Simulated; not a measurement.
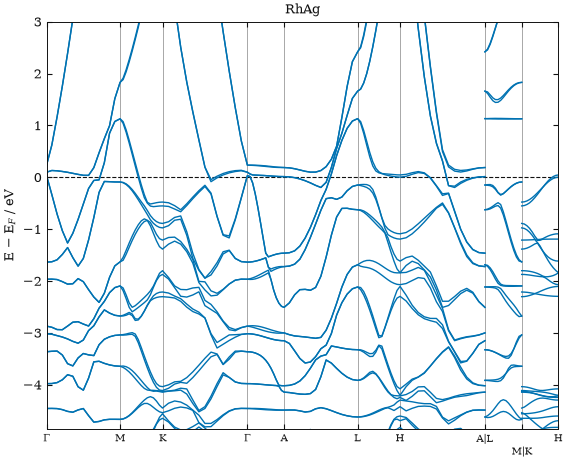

Band structure. Energies are counted from the Fermi level.

Q: What lattice type does the k path imply?

A: A hexagonal (primitive) lattice: the path Γ–M–K–Γ–A–L–H–A|L–M|K–H runs through the special points of its Brillouin zone.

The material is RhAg, space group P-6m2, 2 atoms in the cell; a = 2.778 Å, c = 4.809 Å (hexagonal axes).

Method: PBEsol, built-in PAW, spin-orbit coupling, no magnetisation, 11×11×6 k mesh, 420 eV cutoff, Fermi-Dirac smearing of 0.05 eV.

Q: Is there a gap at the Fermi level?

A: A metal: bands cross the Fermi level along this path.

The PAW data sets were made with another functional. The cell is at −11 GPa in this functional. The cell comes from a database of computed structures, and whether it is the stable form of this composition wasn't checked. Bands are joined in order of energy, so crossings between the computed points show as kinks or gaps.

Timing: a run of the PBEsol band structure with spin-orbit coupling behind this (2 atoms in its input) took 27 s of wall time on 2 threads of Arm Neoverse V1, with a peak memory of 0.51 GiB. The host was shared, and the program was a development build.
